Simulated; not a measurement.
**Geometry relaxation, with input and output: N (part 3 of 3)**

The same run, continued: N (defect cell, 15 atoms in the cell); DFT PBE+D3(BJ), scalar-relativistic, plane waves, PAW, no spin polarisation; cutoff 420 eV, 4×4×4 k-mesh, Gaussian smearing of 0.05 eV. The structure derives from a Materials Project entry. It belongs to a series of runs on one base structure; here: atom 13 (N) set half-way to the vacancy, atoms relaxed in the symmetry of that start.

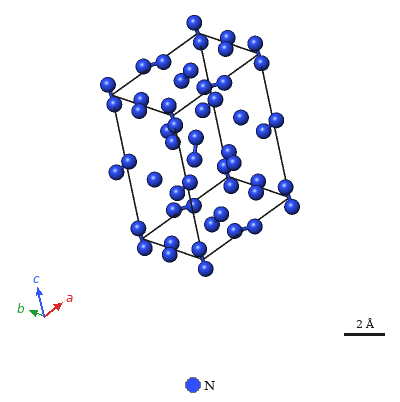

*The geometry at step 15 of the log (ball-and-stick view of the cell of the calculation, seen slightly off an axis).*

## Trajectory as extended XYZ, continued
```
15
Lattice="-5.6361 5.6361 0.0000 0.0000 5.6361 -5.6361 -5.6361 0.0000 -5.6361" Properties=species:S:1:pos:R:3:forces:R:3 step=9 energy=-5752.76537
N    -5.3422    0.3110   -5.3301   -0.0035  -0.0082  -0.0065
N    -3.0520    5.3058   -8.3633    0.0031   0.0043  -0.0072
N    -3.0594    5.2066   -2.4717    0.0035   0.0029  -0.0001
N    -8.1666    8.1026   -5.6720   -0.0034   0.0051   0.0016
N    -2.4167    2.4927   -0.3248    0.0000  -0.0012   0.0018
N    -5.8740    3.0149   -3.0925    0.0007  -0.0029   0.0030
N    -0.2925    3.1383   -3.1393    0.0128  -0.0113   0.0083
N    -5.9522   10.9310   -5.9755    0.0045   0.0047   0.0057
N    -5.8146    5.2899   -5.9118   -0.0087  -0.0026  -0.0042
N    -8.1250    5.9834   -8.6412   -0.0019  -0.0040   0.0065
N    -7.9825    5.9501   -3.2762   -0.0004  -0.0054   0.0046
N    -8.7992    8.6346  -10.9642    0.0030  -0.0051  -0.0031
N    -4.8133    5.1764   -5.4662    0.0027   0.0145  -0.0002
N   -10.9115    8.0613   -8.2471   -0.0117   0.0093  -0.0111
N    -5.3483    8.0334   -7.9831   -0.0008  -0.0003   0.0008
15
Lattice="-5.6361 5.6361 0.0000 0.0000 5.6361 -5.6361 -5.6361 0.0000 -5.6361" Properties=species:S:1:pos:R:3:forces:R:3 step=10 energy=-5752.76537
N    -5.3422    0.3110   -5.3301   -0.0034  -0.0081  -0.0065
N    -3.0520    5.3058   -8.3633    0.0032   0.0044  -0.0072
N    -3.0594    5.2066   -2.4717    0.0035   0.0027  -0.0001
N    -8.1666    8.1026   -5.6720   -0.0034   0.0051   0.0016
N    -2.4167    2.4927   -0.3248    0.0000  -0.0012   0.0018
N    -5.8740    3.0149   -3.0925    0.0006  -0.0028   0.0029
N    -0.2925    3.1383   -3.1393    0.0127  -0.0112   0.0082
N    -5.9522   10.9310   -5.9755    0.0045   0.0047   0.0057
N    -5.8146    5.2899   -5.9118   -0.0089  -0.0026  -0.0042
N    -8.1250    5.9834   -8.6412   -0.0018  -0.0038   0.0064
N    -7.9825    5.9501   -3.2762   -0.0007  -0.0055   0.0047
N    -8.7992    8.6346  -10.9642    0.0030  -0.0051  -0.0031
N    -4.8133    5.1764   -5.4662    0.0029   0.0145  -0.0001
N   -10.9115    8.0613   -8.2471   -0.0116   0.0092  -0.0110
N    -5.3483    8.0334   -7.9831   -0.0007  -0.0003   0.0009
15
Lattice="-5.6361 5.6361 0.0000 0.0000 5.6361 -5.6361 -5.6361 0.0000 -5.6361" Properties=species:S:1:pos:R:3:forces:R:3 step=11 energy=-5752.66284 accepted=F
N    -5.3451    0.3137   -5.3545   -0.1594  -0.1812  -0.1544
N    -3.0215    5.3182   -8.3949    0.2101   0.1965  -0.1893
N    -3.0463    5.1543   -2.4896    0.8046   1.2584  -0.6578
N    -8.2047    8.0882   -5.4808   -0.0033   0.0088  -0.0069
N    -2.3784    2.4995   -0.3353   -0.4634   0.2559   0.3688
N    -5.8163    2.9887   -3.1135    0.7844  -1.1139   1.5478
N    -0.2978    3.1293   -3.1598    0.1415  -0.1404   0.0981
N    -5.9760   10.9138   -5.9618    0.1609   0.1763   0.1527
N    -5.8444    5.2565   -5.9789    3.7583   0.3708   1.8834
N    -8.1295    6.0106   -8.5743   -0.8108  -1.2589   0.6557
N    -7.9693    5.9447   -3.3537   -0.2109  -0.2028   0.1959
N    -8.8044    8.5863  -10.9777    0.4696  -0.2592  -0.3690
N    -4.8321    5.3576   -5.4747   -3.7553  -0.3745  -1.8725
N   -10.8928    8.0511   -8.2972   -0.1413   0.1391  -0.0946
N    -5.3913    8.0197   -7.9122   -0.7848   1.1251  -1.5576
15
Lattice="-5.6361 5.6361 0.0000 0.0000 5.6361 -5.6361 -5.6361 0.0000 -5.6361" Properties=species:S:1:pos:R:3:forces:R:3 step=12 energy=-5752.76572
N    -5.3384    0.3041   -5.3258   -0.0028  -0.0064  -0.0067
N    -3.0443    5.3020   -8.3955    0.0153   0.0148  -0.0126
N    -3.0510    5.2020   -2.4501    0.0681   0.0959  -0.0713
N    -8.1851    8.1271   -5.6750   -0.0034   0.0047   0.0026
N    -2.4049    2.4759   -0.3219   -0.1131   0.0762   0.0960
N    -5.8808    2.9940   -3.0657   -0.0579   0.0780  -0.0936
N    -0.2846    3.1391   -3.1464    0.1124  -0.1254   0.0914
N    -5.9496   10.9359   -5.9819    0.0041   0.0022   0.0069
N    -5.8432    5.3052   -5.9085   -0.2626   0.0087  -0.1061
N    -8.1205    5.9820   -8.6211   -0.0738  -0.1005   0.0687
N    -7.9591    5.9493   -3.2842   -0.0186  -0.0169   0.0142
N    -8.7958    8.6146  -10.9667    0.1168  -0.0801  -0.0970
N    -4.8246    5.2416   -5.4984    0.2630  -0.0082   0.1127
N   -10.9162    8.0457   -8.2587   -0.1099   0.1271  -0.0915
N    -5.3520    8.0137   -7.9589    0.0624  -0.0704   0.0864
15
Lattice="-5.6361 5.6361 0.0000 0.0000 5.6361 -5.6361 -5.6361 0.0000 -5.6361" Properties=species:S:1:pos:R:3:forces:R:3 step=13 energy=-5752.76814
N    -5.3284    0.2882   -5.3322   -0.0005  -0.0033  -0.0049
N    -3.0554    5.2937   -8.3883   -0.0026  -0.0032   0.0039
N    -3.0642    5.1821   -2.4716    0.0031   0.0041  -0.0049
N    -8.2130    8.1757   -5.6502   -0.0024   0.0035   0.0013
N    -2.3892    2.4726   -0.3226    0.0033  -0.0052  -0.0029
N    -5.8529    3.0098   -3.0973    0.0023   0.0001  -0.0022
N    -0.2753    3.1388   -3.1447    0.0036  -0.0059   0.0015
N    -5.9504   10.9217   -5.9797    0.0004   0.0008   0.0048
N    -5.8459    5.2483   -5.9180   -0.0021   0.0009   0.0011
N    -8.1149    5.9730   -8.6028   -0.0032  -0.0046   0.0059
N    -7.9633    5.9376   -3.2709    0.0013   0.0020  -0.0033
N    -8.7902    8.5998  -10.9727   -0.0011   0.0007   0.0014
N    -4.8388    5.3236   -5.4775    0.0009   0.0058   0.0002
N   -10.9090    8.0424   -8.2615   -0.0025   0.0035  -0.0019
N    -5.3593    8.0249   -7.9690   -0.0025  -0.0002  -0.0007
15
Lattice="-5.6361 5.6361 0.0000 0.0000 5.6361 -5.6361 -5.6361 0.0000 -5.6361" Properties=species:S:1:pos:R:3:forces:R:3 step=14 energy=-5752.76815
N    -5.3284    0.2882   -5.3322    0.0004  -0.0025  -0.0042
N    -3.0554    5.2937   -8.3883   -0.0030  -0.0038   0.0045
N    -3.0642    5.1821   -2.4716    0.0030   0.0038  -0.0049
N    -8.2130    8.1757   -5.6502   -0.0024   0.0034   0.0015
N    -2.3892    2.4726   -0.3226    0.0031  -0.0050  -0.0025
N    -5.8529    3.0098   -3.0973    0.0024   0.0003  -0.0026
N    -0.2753    3.1388   -3.1447    0.0026  -0.0050   0.0007
N    -5.9504   10.9217   -5.9797    0.0000   0.0000   0.0045
N    -5.8459    5.2483   -5.9180   -0.0031   0.0013   0.0009
N    -8.1149    5.9730   -8.6028   -0.0027  -0.0042   0.0053
N    -7.9633    5.9376   -3.2709    0.0023   0.0031  -0.0042
N    -8.7902    8.5998  -10.9727   -0.0014   0.0007   0.0017
N    -4.8388    5.3236   -5.4775    0.0021   0.0057   0.0008
N   -10.9090    8.0424   -8.2615   -0.0016   0.0029  -0.0012
N    -5.3593    8.0249   -7.9690   -0.0015  -0.0008  -0.0002
15
Lattice="-5.6361 5.6361 0.0000 0.0000 5.6361 -5.6361 -5.6361 0.0000 -5.6361" Properties=species:S:1:pos:R:3:forces:R:3 step=15 energy=-5752.67935 accepted=F
N    -5.3112    0.2649   -5.3421   -0.0312  -0.0335  -0.0362
N    -3.0678    5.2844   -8.3776   -0.0118  -0.0155   0.0146
N    -3.0789    5.1576   -2.4979    0.1497   0.1936  -0.1051
N    -8.2553    8.2467   -5.6200   -0.0015   0.0023   0.0006
N    -2.3697    2.4552   -0.3247    0.1258  -0.0874  -0.1042
N    -5.8141    3.0255   -3.1381    0.2044  -0.3003   0.3750
N    -0.2628    3.1334   -3.1463   -0.1244   0.1369  -0.1033
N    -5.9542   10.9028   -5.9739    0.0309   0.0321   0.0361
N    -5.8515    5.1622   -5.9242    3.9677   1.2356   1.8678
N    -8.1036    5.9648   -8.5724   -0.1435  -0.1913   0.1073
N    -7.9690    5.9217   -3.2589    0.0138   0.0157  -0.0156
N    -8.7776    8.5777  -10.9820   -0.1270   0.0862   0.1034
N    -4.8587    5.4674   -5.4580   -3.9702  -1.2241  -1.8689
N   -10.9001    8.0348   -8.2650    0.1238  -0.1432   0.1020
N    -5.3756    8.0328   -7.9779   -0.2067   0.2929  -0.3734
15
Lattice="-5.6361 5.6361 0.0000 0.0000 5.6361 -5.6361 -5.6361 0.0000 -5.6361" Properties=species:S:1:pos:R:3:forces:R:3 step=16 energy=-5752.76841
N    -5.3231    0.2837   -5.3343   -0.0031  -0.0055  -0.0071
N    -3.0555    5.2954   -8.3861    0.0019  -0.0002   0.0001
N    -3.0660    5.1826   -2.4734    0.0068   0.0072  -0.0071
N    -8.2189    8.1825   -5.6489   -0.0023   0.0034   0.0013
N    -2.3878    2.4601   -0.3237   -0.0018   0.0001   0.0006
N    -5.8500    3.0098   -3.1000    0.0053  -0.0030   0.0016
N    -0.2742    3.1345   -3.1481    0.0013  -0.0027   0.0007
N    -5.9530   10.9197   -5.9766    0.0035   0.0025   0.0070
N    -5.8483    5.2574   -5.9117    0.0124   0.0005   0.0064
N    -8.1111    5.9743   -8.5966   -0.0066  -0.0093   0.0076
N    -7.9656    5.9364   -3.2756   -0.0027  -0.0011   0.0004
N    -8.7846    8.5953  -10.9749    0.0030  -0.0015  -0.0017
N    -4.8385    5.3390   -5.4783   -0.0139   0.0036  -0.0049
N   -10.9085    8.0396   -8.2619   -0.0005   0.0019  -0.0002
N    -5.3648    8.0218   -7.9688   -0.0034   0.0043  -0.0046
15
Lattice="-5.6361 5.6361 0.0000 0.0000 5.6361 -5.6361 -5.6361 0.0000 -5.6361" Properties=species:S:1:pos:R:3:forces:R:3 step=17 energy=-5752.76875
N    -5.3073    0.2690   -5.3430   -0.0448  -0.0435  -0.0441
N    -3.0564    5.2940   -8.3808    0.0222   0.0177  -0.0161
N    -3.0681    5.1762   -2.4775    0.0381   0.0468  -0.0297
N    -8.2357    8.2015   -5.6436   -0.0021   0.0032   0.0008
N    -2.3860    2.4358   -0.3327   -0.0245   0.0185   0.0198
N    -5.8383    3.0143   -3.1147    0.0455  -0.0595   0.0709
N    -0.2734    3.1237   -3.1544   -0.0121   0.0147  -0.0096
N    -5.9579   10.9077   -5.9679    0.0438   0.0412   0.0435
N    -5.8534    5.2776   -5.9007    0.0873   0.0045   0.0362
N    -8.1028    5.9741   -8.5782   -0.0375  -0.0497   0.0292
N    -7.9761    5.9348   -3.2840   -0.0227  -0.0199   0.0185
N    -8.7682    8.5882  -10.9799    0.0251  -0.0164  -0.0196
N    -4.8431    5.3756   -5.4705   -0.0892  -0.0044  -0.0366
N   -10.9062    8.0353   -8.2615    0.0136  -0.0143   0.0113
N    -5.3771    8.0243   -7.9695   -0.0426   0.0612  -0.0745
15
Lattice="-5.6361 5.6361 0.0000 0.0000 5.6361 -5.6361 -5.6361 0.0000 -5.6361" Properties=species:S:1:pos:R:3:forces:R:3 step=18 energy=-5752.76891
N    -5.3060    0.2667   -5.3465   -0.0352  -0.0341  -0.0338
N    -3.0568    5.2902   -8.3806    0.0190   0.0159  -0.0136
N    -3.0652    5.1721   -2.4776    0.0300   0.0380  -0.0243
N    -8.2388    8.2042   -5.6419   -0.0020   0.0032   0.0007
N    -2.3853    2.4366   -0.3355   -0.0229   0.0167   0.0192
N    -5.8366    3.0130   -3.1213    0.0366  -0.0467   0.0568
N    -0.2725    3.1223   -3.1543   -0.0066   0.0089  -0.0053
N    -5.9587   10.9032   -5.9667    0.0341   0.0324   0.0335
N    -5.8565    5.2791   -5.8999    0.0645   0.0031   0.0263
N    -8.1019    5.9736   -8.5746   -0.0298  -0.0401   0.0227
N    -7.9796    5.9364   -3.2813   -0.0193  -0.0177   0.0161
N    -8.7637    8.5882  -10.9776    0.0231  -0.0155  -0.0188
N    -4.8462    5.3820   -5.4711   -0.0656  -0.0024  -0.0263
N   -10.9050    8.0346   -8.2606    0.0081  -0.0087   0.0068
N    -5.3772    8.0300   -7.9696   -0.0336   0.0475  -0.0600
15
Lattice="-5.6361 5.6361 0.0000 0.0000 5.6361 -5.6361 -5.6361 0.0000 -5.6361" Properties=species:S:1:pos:R:3:forces:R:3 step=19 energy=-5752.76944
N    -5.3073    0.2600   -5.3559   -0.0018  -0.0024  -0.0021
N    -3.0569    5.2773   -8.3735    0.0002  -0.0002   0.0034
N    -3.0636    5.1587   -2.4885    0.0008   0.0010  -0.0026
N    -8.2562    8.2282   -5.6289   -0.0015   0.0026   0.0004
N    -2.3886    2.4423   -0.3352    0.0007  -0.0025  -0.0002
N    -5.8204    3.0086   -3.1399    0.0008   0.0006  -0.0031
N    -0.2612    3.1260   -3.1470   -0.0004  -0.0017  -0.0008
N    -5.9625   10.8913   -5.9676    0.0010   0.0017   0.0029
N    -5.8516    5.2456   -5.9163   -0.0042   0.0019   0.0008
N    -8.1015    5.9691   -8.5704    0.0009  -0.0003   0.0006
N    -7.9821    5.9299   -3.2692    0.0011   0.0005  -0.0019
N    -8.7613    8.5944  -10.9715    0.0011   0.0012  -0.0004
N    -4.8658    5.4354   -5.4624    0.0021   0.0014   0.0008
N   -10.8996    8.0304   -8.2569   -0.0001  -0.0012   0.0018
N    -5.3717    8.0349   -7.9757    0.0002  -0.0021   0.0003
15
Lattice="-5.6361 5.6361 0.0000 0.0000 5.6361 -5.6361 -5.6361 0.0000 -5.6361" Properties=species:S:1:pos:R:3:forces:R:3 step=20 energy=-5752.76944
N    -5.3073    0.2600   -5.3559   -0.0017  -0.0023  -0.0022
N    -3.0569    5.2773   -8.3735    0.0001  -0.0004   0.0035
N    -3.0636    5.1587   -2.4885    0.0007   0.0009  -0.0025
N    -8.2562    8.2282   -5.6289   -0.0015   0.0026   0.0004
N    -2.3886    2.4423   -0.3352    0.0005  -0.0025  -0.0001
N    -5.8204    3.0086   -3.1399    0.0007   0.0007  -0.0032
N    -0.2612    3.1260   -3.1470   -0.0002  -0.0020  -0.0007
N    -5.9625   10.8913   -5.9676    0.0007   0.0014   0.0028
N    -5.8516    5.2456   -5.9163   -0.0044   0.0014   0.0006
N    -8.1015    5.9691   -8.5704    0.0009  -0.0002   0.0008
N    -7.9821    5.9299   -3.2692    0.0010   0.0006  -0.0020
N    -8.7613    8.5944  -10.9715    0.0011   0.0012  -0.0004
N    -4.8658    5.4354   -5.4624    0.0023   0.0018   0.0010
N   -10.8996    8.0304   -8.2569   -0.0002  -0.0011   0.0017
N    -5.3717    8.0349   -7.9757    0.0001  -0.0021   0.0006
```

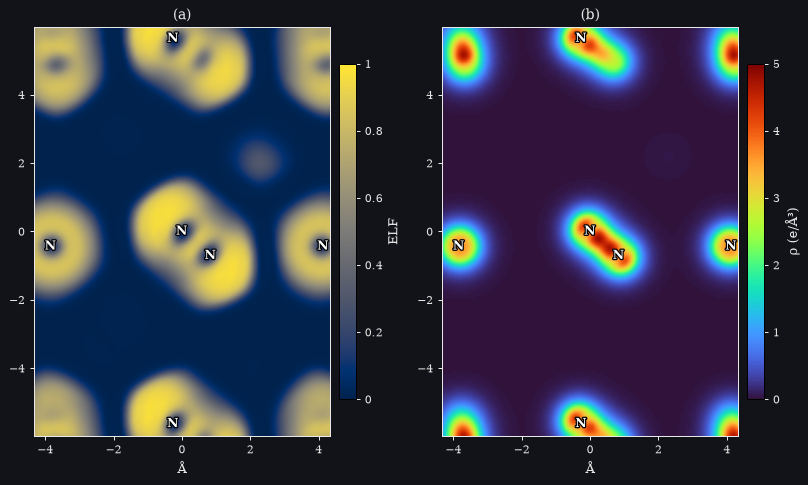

*(a) ELF; (b) valence pseudo-density on the (101̄) plane of the calculation cell.*

The plane passes through N nuclei. N–N (1.10 Å): ρ is about 4.5 e/Å³ halfway; the ELF peaks at about 0.85 between the atoms (inside overlapping PAW spheres, so only a guide) (a multiple bond by its length, whose ELF region spreads away from the axis). The density dies away to nearly zero in the voids. The fields are those of the smooth PAW valence density.

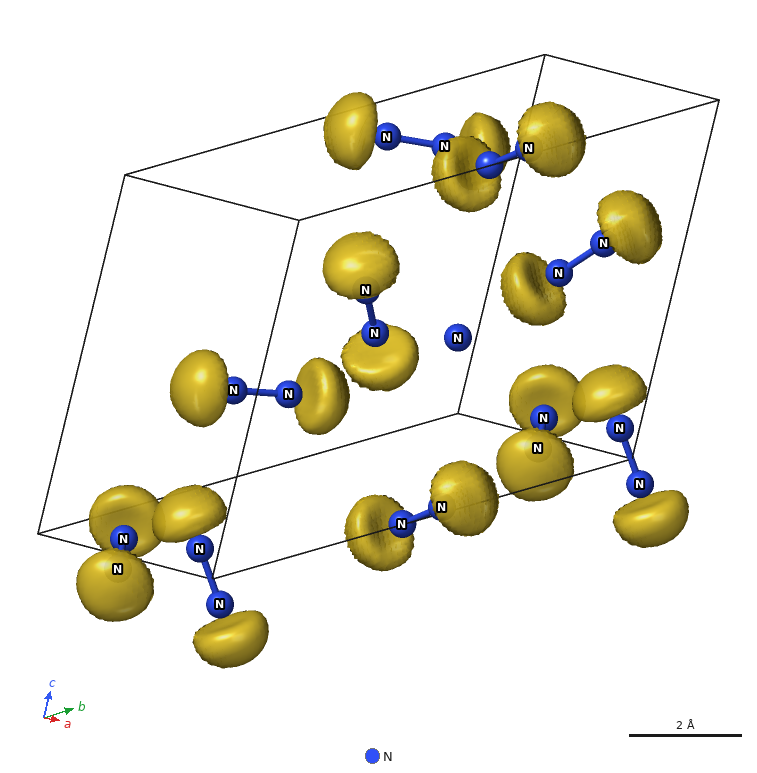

*Isosurface of the electron localisation function at 0.9 (yellow), seen slightly off an axis. Only the valence region is drawn (cores and ρ < 0.01 e/Å³ removed). Sticks mark near contacts. The outline is the calculation cell.*

Profiles from the grid: N–N (1.10 Å): the ELF peaks at about 0.85 between the atoms (inside overlapping PAW spheres, so only a guide); a double or triple bond.

This output came from the following input.

## The input
```yaml
crystal:
  lattice:
    - [-5.6360689873, 5.6360689873, 0.0]
    - [0.0, 5.6360689873, -5.6360689873]
    - [-5.6360689873, 0.0, -5.6360689873]
  atoms:
    - { symbol: "N", position: [0.0282080022, 0.0282080022, 0.9153759935] }
    - { symbol: "N", position: [0.0282080022, 0.9153759935, 0.5282080022] }
    - { symbol: "N", position: [0.5282080022, 0.4153759935, 0.0282080022] }
    - { symbol: "N", position: [0.9153759935, 0.5282080022, 0.5282080022] }
    - { symbol: "N", position: [0.4153759935, 0.0282080022, 0.0282080022] }
    - { symbol: "N", position: [0.5282080022, 0.0282080022, 0.5282080022] }
    - { symbol: "N", position: [0.0282080022, 0.5282080022, 0.0282080022] }
    - { symbol: "N", position: [0.9717919978, 0.9717919978, 0.0846240065] }
    - { symbol: "N", position: [0.4717919978, 0.4717919978, 0.5846240065] }
    - { symbol: "N", position: [0.4717919978, 0.5846240065, 0.9717919978] }
    - { symbol: "N", position: [0.9717919978, 0.0846240065, 0.4717919978] }
    - { symbol: "N", position: [0.5846240065, 0.9717919978, 0.9717919978] }
    - { symbol: "N", position: [0.3064160043, 0.5, 0.4435839957] }
    - { symbol: "N", position: [0.9717919978, 0.4717919978, 0.9717919978] }
    - { symbol: "N", position: [0.4717919978, 0.9717919978, 0.4717919978] }
basis:
  ecutwfc: 420
kpoints:
  mp_grid: { grid: [4, 4, 4] }
hamiltonian:
  xc: pbe
  dispersion: d3bj
scf:
  occupations: { method: gaussian, width: 0.05 }
output:
  forces: true
  stress: true
  eigenvalues: true
  write_density: true
  write_potential: true
  elf: true
  volumetric_format: npy
relax:
  adjacent_minimum: "off"
  f_tol: 0.02
  max_steps: 60
  escape_saddle: false
```

Command:
```bash
dft run input.yaml --threads 4 --pin off --max-ram 9216MiB --backend cpu --events-out ev --progress --plain --runs-dir out
```

## Summary

| quantity | value |
| --- | --- |
| outcome | converged |
| electrons treated | 75 |
| free energy | −5752.7694 eV |
| Fermi energy | −2.769 eV |
| gap on the k-point mesh | none (metallic) |
| pressure | −0.06 GPa |
| final volume | 358.06 Å³ |
| largest force (length of the vector) at the end | 0.005 eV/Å |
| hardware | 4 threads of Arm Neoverse V2, 24 GiB of memory available, shared host |
| wall time | 8.8 min (CPU time 35 min) |
| peak memory | 1.1 GiB |

The program warns: the SCF threshold is looser than advised for the printed stress. The cell holds an odd number of electrons but the run has no spin polarisation.
